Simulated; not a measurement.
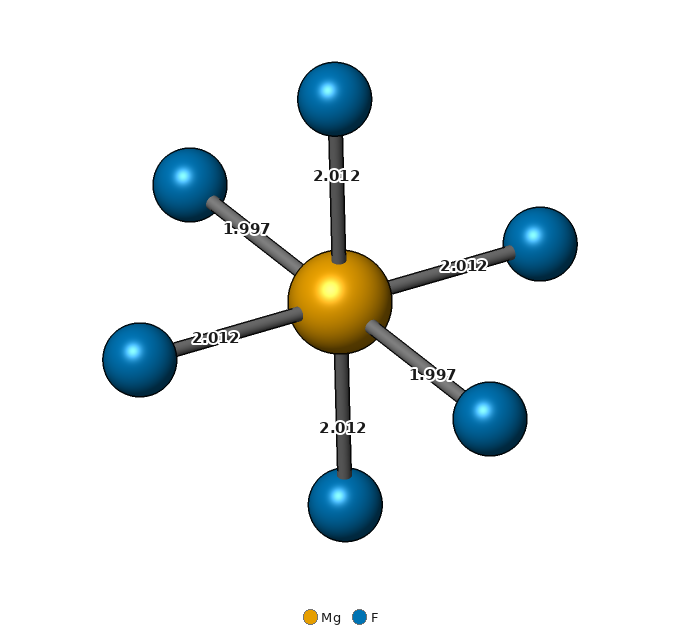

The surroundings of site Mg1 (at 0.500, 0.500, 0.500) in MgF2 in space group P4_2/mnm, with bond lengths in Å.

The cell is taken from the geometry relaxed with DFT PBE+D3(BJ), scalar-relativistic, plane waves, PAW.

```
CELL_PARAMETERS angstrom
4.65857 0.00000 0.00000
0.00000 4.65857 0.00000
0.00000 0.00000 3.07614
ATOMIC_POSITIONS crystal
Mg 0.50000 0.50000 0.50000
Mg 0.00000 0.00000 0.00000
F 0.80309 0.19691 0.50000
F 0.19691 0.80309 0.50000
F 0.30309 0.30309 0.00000
F 0.69691 0.69691 0.00000
```

Bond valence s = exp((R0 − d)/b), R0 fitted to published crystal structures with b = 0.37 Å; R0 in Å: Mg2+–F 1.573.

**Calculate the bond-valence sum of Mg1 from the bonds drawn.**

2 × 0.318 + 4 × 0.305 = 1.86 v.u., against a formal valence of 2: underbonded (bonds long for this ion) by 0.14.

**And over the whole structure?**

```tsv
site	x, y, z	formal valence	bond-valence sum	difference
Mg1	0.500, 0.500, 0.500	+2	1.90	-0.10
F1	0.803, 0.197, 0.500	−1	0.95	-0.05
```

These sums include all anions within 5 Å. The global instability index (root mean square of the differences over all atoms) is 0.07 v.u.: little strain. Cells relaxed with PBE tend to have slightly long bonds, which would lower such sums; a cell held at other lengths needn't follow.

The PBE+D3(BJ) cell relaxation behind this (6 atoms in its input) took 56 s on one thread (processor not recorded). The program was a development build.
